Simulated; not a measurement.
# What a change does: single-point calculation on Ge

System: Ge (Cm, 8 atoms in the cell).
Method of the first run: DFT r2SCAN, scalar-relativistic, plane waves, PAW, no spin polarisation.

The structure derives from a Materials Project entry. Text and figures count atoms from 1; the logs count them from 0 in places.

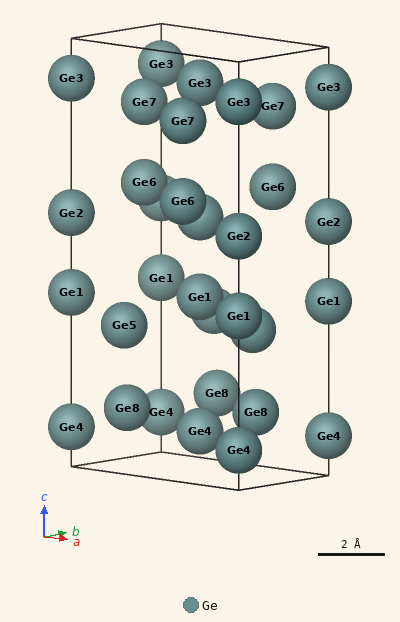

Figure 1. The input geometry (spheres-only view of the cell 2 times as large as that of the calculation, set on its symmetry axes, seen at an oblique angle; atoms are numbered from 1 in the order of the input). An atom can appear more than once, as a periodic image.

**Input file, the first run**
```yaml
crystal:
  lattice:
    - [4.0034553959, 0.0, 0.0]
    - [-2.0017276979, 3.4670940758, 0.0]
    - [0.0, 0.0, 13.1526505064]
  atoms:
    - { symbol: Ge, position: [0.0, 0.0, 0.4068365158] }
    - { symbol: Ge, position: [0.0, 0.0, 0.5931634842] }
    - { symbol: Ge, position: [0.0, 0.0, 0.9068365158] }
    - { symbol: Ge, position: [0.0, 0.0, 0.0931634842] }
    - { symbol: Ge, position: [0.3152282782, 0.6304565565, 0.3475229778] }
    - { symbol: Ge, position: [0.6666666667, 0.3333333333, 0.65588368] }
    - { symbol: Ge, position: [0.6666666667, 0.3333333333, 0.84411632] }
    - { symbol: Ge, position: [0.3333333333, 0.6666666667, 0.15588368] }
basis:
  ecutwfc: 500
kpoints:
  mp_grid: { grid: [12, 12, 4] }
hamiltonian:
  xc: r2scan
scf:
  occupations: { method: gaussian, width: 0.03 }
output:
  forces: true
  stress: true
  eigenvalues: true
```

Command:
```bash
dft run input.yaml --threads 2 --pin off --max-ram 5120MiB --backend cpu --events-out ev --progress --plain --runs-dir out
```

Hardware: 2 threads of Arm Neoverse V1, 24 GiB of memory available, shared host.

**Output, shortened to warnings, some set-up lines, iterations and results (the first run)**
```
Basis set: ecut = 500 eV, 4673 PW (Γ), exchange–correlation on 120×120×384 points (64 copies of the dense FFT grid, shifted against one another)
Symmetry: 2 space group operations
k-points: 164 of 576 (time reversal used)
Initial density: superposition of atomic densities (neutral atoms: chi_scale 0, normalization atom), corrected by the library's trained network
[...]
SCF iter   1: F=—  HF=-34423.039944 eV  |F-HF|=—  |Δ(HF+E_count)|=         —  Δρ=6.57e-3  dr2=2.63e-2  dr2_τ=1.77e-2  ethr=1.77e-3  ⟨swp⟩=6.3  Hψ=39472  notcnv=0  defer=50
SCF iter   2: F=—  HF=-34423.076295 eV  |F-HF|=—  |Δ(HF+E_count)|=   3.64e-2  Δρ=1.54e-3  dr2=1.94e-3  dr2_τ=1.05e-4  ethr=2.35e-5  ⟨swp⟩=2.3  Hψ=23282  notcnv=0  defer=890
SCF iter   3: F=—  HF=-34423.076271 eV  |F-HF|=—  |Δ(HF+E_count)|=   2.40e-5  Δρ=1.15e-3  dr2=8.20e-4  dr2_τ=9.20e-6  ethr=1.74e-6  ⟨swp⟩=2.0  Hψ=18561  notcnv=0  defer=398
SCF iter   4: F=—  HF=-34423.076461 eV  |F-HF|=—  |Δ(HF+E_count)|=   1.90e-4  Δρ=9.54e-5  dr2=1.56e-4  dr2_τ=4.97e-7  ethr=7.32e-7  ⟨swp⟩=2.2  Hψ=13951  notcnv=0  defer=398
SCF iter   5: F=—  HF=-34423.076434 eV  |F-HF|=—  |Δ(HF+E_count)|=   2.73e-5  Δρ=4.01e-5  dr2=5.36e-6  dr2_τ=5.90e-8  ethr=1.40e-7  ⟨swp⟩=2.0  Hψ=11344  notcnv=0  defer=398
SCF iter   6: F=—  HF=-34423.076522 eV  |F-HF|=—  |Δ(HF+E_count)|=   8.83e-5  Δρ=1.67e-5  dr2=4.50e-7  dr2_τ=6.84e-9  ethr=4.78e-9  ⟨swp⟩=2.0  Hψ=19446  notcnv=0  defer=398
SCF iter   7: F=-34423.076522 eV  HF=-34423.076522 eV  |F-HF|=4.41e-8  |Δ(HF+E_count)|=   1.65e-7  Δρ=4.46e-6  dr2=4.67e-8  dr2_τ=5.23e-10  ethr=8.93e-11  ⟨swp⟩=8.3  Hψ=40127 …
SCF 1 converged in 7 iterations: F = -34423.076522 eV  dr2 = 4.67e-8
SCF converged after 7 iterations
Free energy (F): -34423.076522 eV
Harris-Foulkes:  -34423.076522 eV  (|F-HF|=4.41e-8)
Internal energy: -34423.076521 eV  (E = F + TS)
E sigma→0 (E₀):  -34423.076522 eV
Entropy (-TS):   -0.000001 eV (-0.000 meV/atom)
Fermi energy:    8.517005 eV
--- Per-component energies (eV) ---
  E_band       = -1282.029354
  E_kinetic    = 888.028387
  E_local      = -19844.617001  (includes V_loc(G=0)·N_el)
  E_nonlocal   = 3360.011252
  E_hartree    = 8716.221983
  E_xc         = -552.785978
  E_vxc        = -543.222307  (∫ρ·V_xc dr)
  E_paw        = -16273.057351  (= ΣΔE_a)
  E_vpaw       = -2605.203684  (= ΣTr[D̂ρ^β])
  E_aug_tail   = 0.000141  (compensation charges beyond the density's cutoff)
  E_vtau       = 30.511942  (kinetic-family band-sum trace: ∫τ·v_τ [+ j·A + Jᵃ·Aᵃ] dr)
  E_ewald      = -10708.191828
  E_core_change = -8.686126  (= ΣΔE_core)
  E_smearing   = -0.000001  (= −TS)
  E_closure    = -0.000000  (closes the sum)
  Σ components = -34423.076522   (vs F -34423.076522, Δ=0.00e0)
--- Forces (eV/Å), atoms counted from 1 ---
  atom   1  Ge    -0.00000000    -1.61318006     0.36214892
  atom   2  Ge     0.00000000     0.00912217     0.02618558
  atom   3  Ge    -0.00000000    -0.02668375    -0.00483472
  atom   4  Ge     0.00000000     0.01893157     0.02702122
  atom   5  Ge     0.00000000     1.71096021    -0.67354023
  atom   6  Ge     0.00000000     0.00230053     0.00778877
  atom   7  Ge     0.00000000     0.01021359     0.00002802
  atom   8  Ge    -0.00000000    -0.11166972     0.25520344
  max |Σ_I F_I| component: 5.46e-6 eV/Å
--- Stress (GPa, compression-positive) ---
       -0.522139       0.000000      -0.000000
        0.000000       1.317882      -0.689143
       -0.000000      -0.689143      -0.262510
  P = ⅓ Tr σ = 0.1777 GPa (1.777 kbar)
```

The second run used a changed input.

**The two runs side by side**

| quantity | the first run | the second run |
| --- | --- | --- |
| outcome | converged | converged |
| free energy per atom (eV) | −4302.8846 | −4302.8960 |
| gap on the mesh (eV) | 0.12 | 0.18 |
| pressure (GPa) | 0.18 | 0.02 |
| largest force (eV/Å) | 1.839 | 0.701 |
| SCF iterations | 7 | 7 |
| irreducible k-points | 164 | 164 |
| plane waves at Γ | 4673 | 4673 |
| wall time (shared host) | 2.7 min | 2.8 min |

Which change of the input explains these differences?

The change (lines with − go, lines with + come):
```diff
-    - { symbol: Ge, position: [0.3152282782, 0.6304565565, 0.3475229778] }
+    - { symbol: Ge, position: [0.342392652, 0.684785304, 0.3424117133] }
```

With the same functional and potentials, the second run lies 11.4 meV per atom lower. The gap on the mesh goes from 0.12 to 0.18 eV. The pressure goes from 0.18 to 0.02 GPa. The largest force goes from 1.839 to 0.701 eV/Å. The number of SCF iterations is the same.

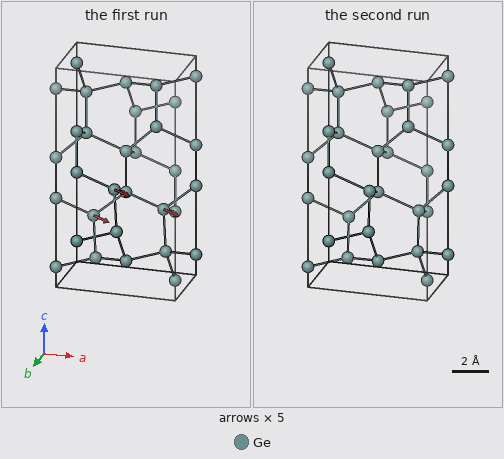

Figure 2. The two input geometries at one scale (ball-and-stick view of the cell 2 times as large as that of the calculation, set on its symmetry axes, seen at an oblique angle). The red arrows on the first give the shifts of the atoms relative to the cell, magnified 5 times. A Ge atom moves most: 0.20 Å. The cell doesn't change. Among the contacts that change: Ge–Ge 2.321 → 2.521 Å, Ge–Ge 2.524 → 2.454 Å, Ge–Ge 2.501 → 2.433 Å.

**Output, shortened to warnings, some set-up lines, iterations and results (the second run)**
```
Basis set: ecut = 500 eV, 4673 PW (Γ), exchange–correlation on 120×120×384 points (64 copies of the dense FFT grid, shifted against one another)
Symmetry: 2 space group operations
k-points: 164 of 576 (time reversal used)
Initial density: superposition of atomic densities (neutral atoms: chi_scale 0, normalization atom), corrected by the library's trained network
[...]
SCF iter   1: F=—  HF=-34423.131609 eV  |F-HF|=—  |Δ(HF+E_count)|=         —  Δρ=6.59e-3  dr2=2.67e-2  dr2_τ=1.76e-2  ethr=1.77e-3  ⟨swp⟩=6.3  Hψ=39258  notcnv=0  defer=72
SCF iter   2: F=—  HF=-34423.167771 eV  |F-HF|=—  |Δ(HF+E_count)|=   3.62e-2  Δρ=1.52e-3  dr2=1.93e-3  dr2_τ=1.07e-4  ethr=2.38e-5  ⟨swp⟩=2.3  Hψ=23295  notcnv=0  defer=887
SCF iter   3: F=—  HF=-34423.167709 eV  |F-HF|=—  |Δ(HF+E_count)|=   6.22e-5  Δρ=1.14e-3  dr2=8.22e-4  dr2_τ=9.06e-6  ethr=1.73e-6  ⟨swp⟩=2.0  Hψ=18240  notcnv=0  defer=395
SCF iter   4: F=—  HF=-34423.167880 eV  |F-HF|=—  |Δ(HF+E_count)|=   1.71e-4  Δρ=7.96e-5  dr2=8.07e-5  dr2_τ=3.89e-7  ethr=7.34e-7  ⟨swp⟩=2.1  Hψ=13316  notcnv=0  defer=395
SCF iter   5: F=—  HF=-34423.167951 eV  |F-HF|=—  |Δ(HF+E_count)|=   7.13e-5  Δρ=3.74e-5  dr2=8.92e-6  dr2_τ=5.36e-8  ethr=7.20e-8  ⟨swp⟩=3.0  Hψ=19434  notcnv=0  defer=395
SCF iter   6: F=—  HF=-34423.167950 eV  |F-HF|=—  |Δ(HF+E_count)|=   1.49e-6  Δρ=1.49e-5  dr2=3.71e-7  dr2_τ=5.75e-9  ethr=7.97e-9  ⟨swp⟩=2.0  Hψ=19449  notcnv=0  defer=395
SCF iter   7: F=-34423.167950 eV  HF=-34423.167950 eV  |F-HF|=3.04e-8  |Δ(HF+E_count)|=   2.12e-7  Δρ=4.35e-6  dr2=4.27e-8  dr2_τ=5.81e-10  ethr=8.93e-11  ⟨swp⟩=8.4  Hψ=37947 …
SCF 1 converged in 7 iterations: F = -34423.167950 eV  dr2 = 4.27e-8
SCF converged after 7 iterations
Free energy (F): -34423.167950 eV
Harris-Foulkes:  -34423.167950 eV  (|F-HF|=3.04e-8)
Internal energy: -34423.167950 eV  (E = F + TS)
E sigma→0 (E₀):  -34423.167950 eV
Fermi energy:    8.550117 eV
--- Per-component energies (eV) ---
  E_band       = -1281.496038
  E_kinetic    = 887.930117
  E_local      = -19837.611805  (includes V_loc(G=0)·N_el)
  E_nonlocal   = 3360.017058
  E_hartree    = 8713.073835
  E_xc         = -552.740487
  E_vxc        = -543.154550  (∫ρ·V_xc dr)
  E_paw        = -16273.135952  (= ΣΔE_a)
  E_vpaw       = -2605.347061  (= ΣTr[D̂ρ^β])
  E_aug_tail   = 0.000144  (compensation charges beyond the density's cutoff)
  E_vtau       = 30.503342  (kinetic-family band-sum trace: ∫τ·v_τ [+ j·A + Jᵃ·Aᵃ] dr)
  E_ewald      = -10712.014735
  E_core_change = -8.686126  (= ΣΔE_core)
  E_smearing   = -0.000000  (= −TS)
  E_closure    = -0.000000  (closes the sum)
  Σ components = -34423.167950   (vs F -34423.167950, Δ=0.00e0)
--- Forces (eV/Å), atoms counted from 1 ---
  atom   1  Ge     0.00000000     0.61268078    -0.09694309
  atom   2  Ge    -0.00000000    -0.00598387    -0.01355757
  atom   3  Ge     0.00000000     0.01348178     0.00108019
  atom   4  Ge    -0.00000000    -0.01058304    -0.01448963
  atom   5  Ge    -0.00000000    -0.65073450     0.25990400
  atom   6  Ge    -0.00000000    -0.00091295    -0.00459586
  atom   7  Ge    -0.00000000    -0.00568494    -0.00065304
  atom   8  Ge     0.00000000     0.04773900    -0.13074578
  max |Σ_I F_I| component: 2.26e-6 eV/Å
--- Stress (GPa, compression-positive) ---
        0.293171      -0.000000       0.000000
       -0.000000      -0.406720       0.264910
        0.000000       0.264910       0.188493
  P = ⅓ Tr σ = 0.0250 GPa (0.250 kbar)
```
